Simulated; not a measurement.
A series of calculations on TaW

## 1. Relaxation

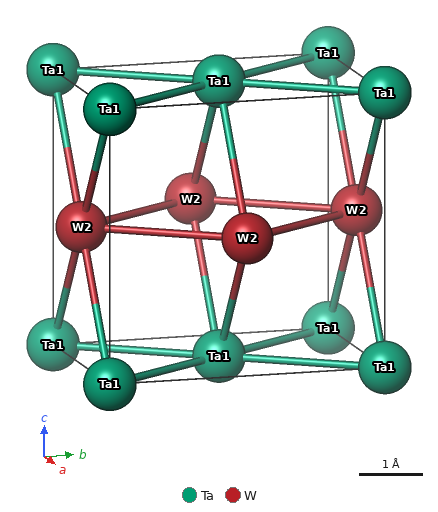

This is the input geometry for a relaxation of a crystal of TaW (set up in Cmmm). Style: ball-and-stick. Shown: the conventional cell (2 times the calculation's cell), slightly off an axis. Lengths and directions refer to the drawn axes.

Method: DFT PBEsol, scalar-relativistic, plane waves, PAW.

Input
```yaml
crystal:
  lattice:
    - [1.61412879, -2.3070255, 0.0]
    - [1.61412879, 2.3070255, 0.0]
    - [0.0, 0.0, 4.52139841]
  atoms:
    - { symbol: Ta, position: [0.0, 0.0, 0.0] }
    - { symbol: W, position: [0.5, 0.5, 0.5] }
basis:
  ecutwfc: 420
kpoints:
  mp_grid: { grid: [16, 16, 10] }
hamiltonian:
  xc: pbesol
scf:
  occupations: { method: gaussian, width: 0.1 }
output:
  forces: true
  stress: true
  eigenvalues: true
relax:
  adjacent_minimum: "off"
  f_tol: 0.005
  max_steps: 80
  cell: { stress_tol: 0.05 }
```

> Where does the relaxation end?

No atom moves by more than 0.005 Å relative to the cell. The volume changes by −2.0 %, with a 3.228 → 3.207 Å (−0.6 %), b 4.614 → 4.562 Å (−1.1 %), c 4.521 → 4.508 Å (−0.3 %). Some distances before and after: W2–W2 2.816 → 2.788 Å, Ta1–Ta1 2.816 → 2.788 Å, Ta1–W2 3.230 → 3.207 Å, W2–W2 (another image) 3.228 → 3.207 Å. The space group stays Cmmm (No. 65). Over 4 accepted moves (6 points after the start) the energy falls by 5.8 meV per atom. All forces vanish by symmetry, so only the cell relaxes. The pressure goes from −5.11 to 0.02 GPa. The line search rejected the trial step at point 1 of the run, counted from 0. At 1 point the geometry stayed and the basis and grid were re-selected for the new cell (energy shift of 0.1 meV per atom at most each time).

After the run, drawn alike:

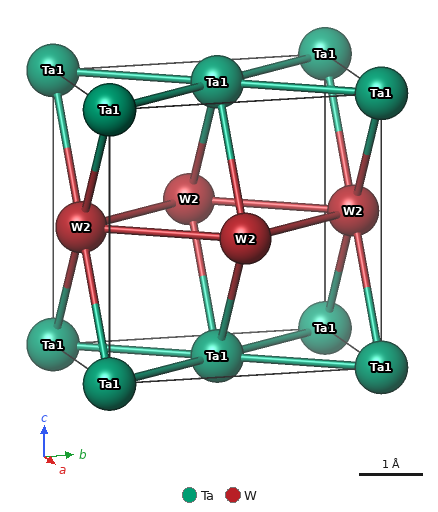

## 2. A change

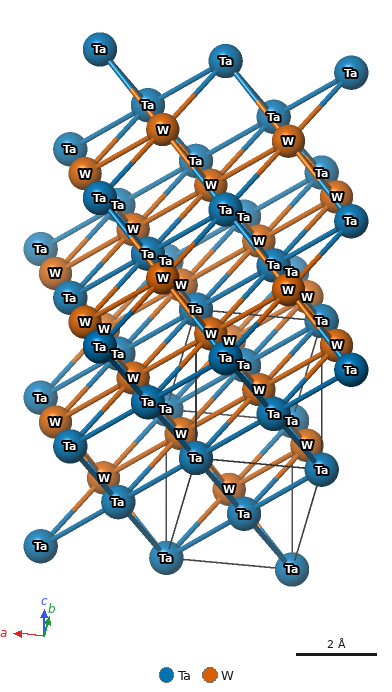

The starting point is a crystal of TaW (set up in Cmmm). Style: ball-and-stick. Shown: the conventional cell (2 times the calculation's cell), repeated 2 × 2 × 2 with one cell outlined, from a free direction. Lengths and directions refer to the drawn axes.

Theory: DFT PBEsol, scalar-relativistic, plane waves, PAW. Set-up: plane-wave cutoff 420 eV; k-point mesh 16 × 16 × 10; occupations gaussian; smearing width 0.1 eV; no spin polarisation.

Now this is done to it. The crystal is put under a hydrostatic pressure of 25 GPa. Cell and atoms are relaxed at that pressure.

Input file:
```yaml
crystal:
  lattice:
    - [1.5584539834, -2.2183890697, 0.0]
    - [1.5584539834, 2.2183890697, 0.0]
    - [0.0, 0.0, 4.3908980501]
  atoms:
    - { symbol: Ta, position: [0.0, 0.0, 0.0] }
    - { symbol: W, position: [0.5, 0.5, 0.5] }
basis:
  ecutwfc: 420
kpoints:
  mp_grid: { grid: [16, 16, 10] }
hamiltonian:
  xc: pbesol
scf:
  occupations: { method: gaussian, width: 0.1 }
output:
  forces: true
  stress: true
  eigenvalues: true
relax:
  adjacent_minimum: "off"
  f_tol: 0.008
  max_steps: 50
  cell: { stress_tol: 0.08, p_target: 25.0 }
```

**What is the effect?**

The drawn cell changes as follows: a 3.207 → 3.117 Å (−2.8 %), b 4.562 → 4.436 Å (−2.8 %), c 4.508 → 4.399 Å (−2.4 %); the volume changes by −7.8 %. No atom moves by more than 0.005 Å relative to the cell. Near-neighbour distances before and after: W–W 3.207 → 3.117 Å, Ta–Ta 3.207 → 3.117 Å, W–W 2.788 → 2.711 Å, Ta–Ta 2.788 → 2.711 Å. The space group stays Cmmm (No. 65). It costs 93.5 meV per atom. Pressure: 0.0 GPa before, 25.0 GPa after.

Drawn alike, the variant:

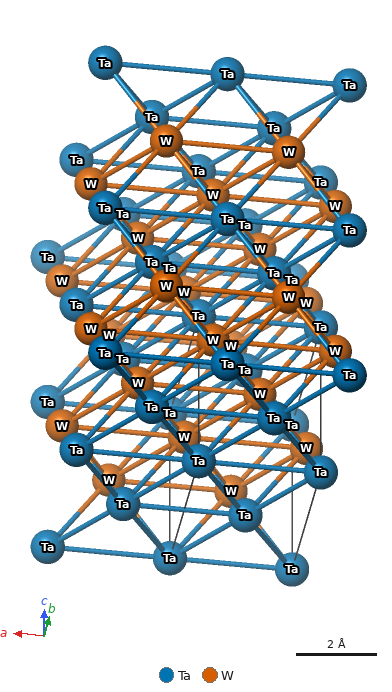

## 3. Series

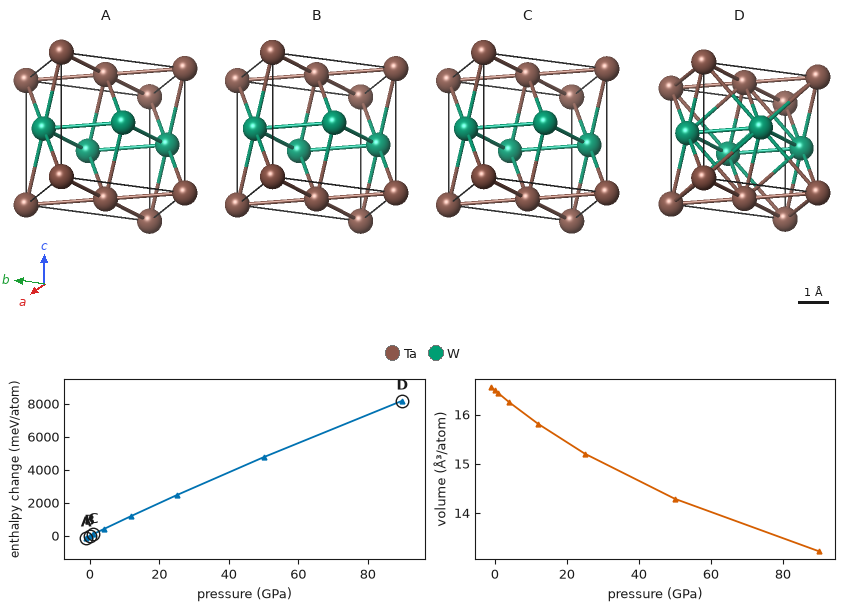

Members of a series of calculations on a crystal of TaW (set up in Cmmm), marked on the first curve. The picture is a ball-and-stick view of the conventional cell (2 times the calculation's cell), seen from a free direction. Lengths and directions refer to the drawn axes.

Computed with DFT PBEsol, scalar-relativistic, plane waves, PAW. Settings: plane-wave cutoff 420 eV; occupations gaussian; smearing width 0.1 eV; no spin polarisation. The k-mesh is chosen for each cell (16×16×10, 18×18×10).

Question: Describe the series.

Answer: The structure is relaxed at several pressures. A (pressure −1.0 GPa): enthalpy change −103 meV/atom, volume 16.56 Å³ per atom. B (pressure 0.0 GPa): enthalpy change 0.0 meV/atom, volume 16.49 Å³ per atom. C (pressure 1.0 GPa): enthalpy change 103 meV/atom, volume 16.43 Å³ per atom. D (pressure 90.0 GPa): enthalpy change 8193 meV/atom, volume 13.22 Å³ per atom. The rest compares A with D. The volume changes by −20.1 %, with a 3.211 → 2.981 Å (−7.2 %), b 4.569 → 4.221 Å (−7.6 %), c 4.515 → 4.204 Å (−6.9 %). Among the bonded contacts that change: Ta–W 3.212 → 2.979 Å, Ta–Ta 3.211 → 2.981 Å, W–W 3.211 → 2.981 Å.

Timing: 8 of the runs behind this (inputs of 2 atoms) took 49 to 87 s of wall time each (median 58 s), on 1 to 2 threads of AMD EPYC 7R43 (Zen 3), where recorded. For example: PBEsol cell relaxation, 49 s on 2 threads. Some hosts were shared with other jobs. The program was a development build.
